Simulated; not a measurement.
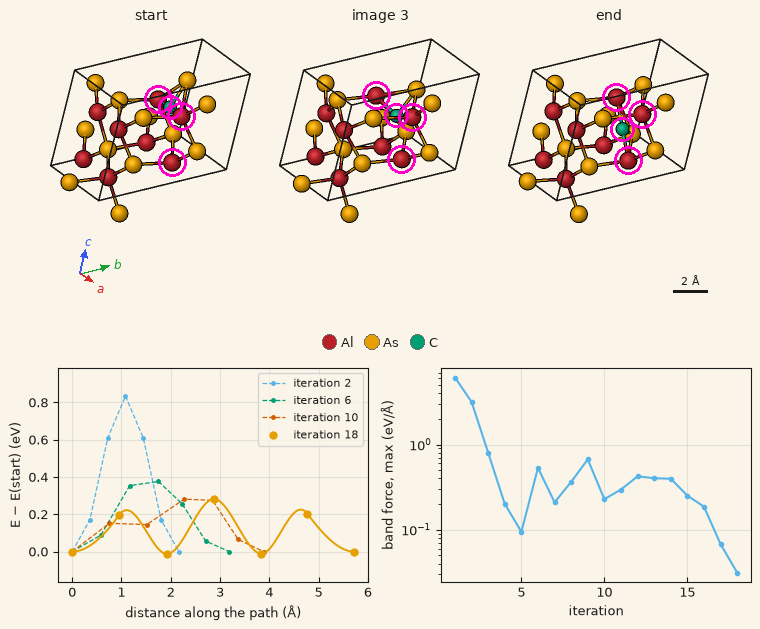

NEB run on a defect cell of composition Al₈As₈C (17 atoms in the cell). Images are numbered from 0 (start) to 6 (end). The plot follows the band through its iterations. The picture is a ball-and-stick view of the reduced simulation cell (origin moved), seen slightly off an axis. The atoms that move most are ringed. Lengths and directions refer to the drawn axes. Bonds to atoms that aren't drawn are left out.

The calculation used DFT PBEsol, scalar-relativistic, plane waves, PAW. Run with plane-wave cutoff 420 eV; k-point mesh 2 × 2 × 2; Gaussian smearing 0.02 eV; 5 movable images; climbing image.

> Judge this run.

The run is converged, with reservations. The band converged in 18 iterations. The largest component of the band force went from 6.1 to 0.031 eV/Å. The climbing image converged on the top of the path. Its curvatures weren't checked. The first iteration put the highest image at 1.852 eV. Relative to the start the highest point is image 3 at +0.282 eV and the end lies at 0.000 eV, but the profile dips to −0.012 eV at image 2 on the way, so the process runs in steps.

Limits of the set-up: the periodic images lie only 8.0 Å apart, so the values are limited by the cell's size.

Cost: a run of the PBEsol path search behind this (17 atoms in its input) needed 4.2 min on 4 threads of Intel Xeon 6975P-C (Granite Rapids), with a peak memory of 2.2 GiB. Launch command: `dft run input.yaml --threads 4 --pin off --max-ram 8192MiB --backend cpu --events-out ev --progress --plain --runs-dir out`. The host was shared, so the time is rough. The program was a development build.
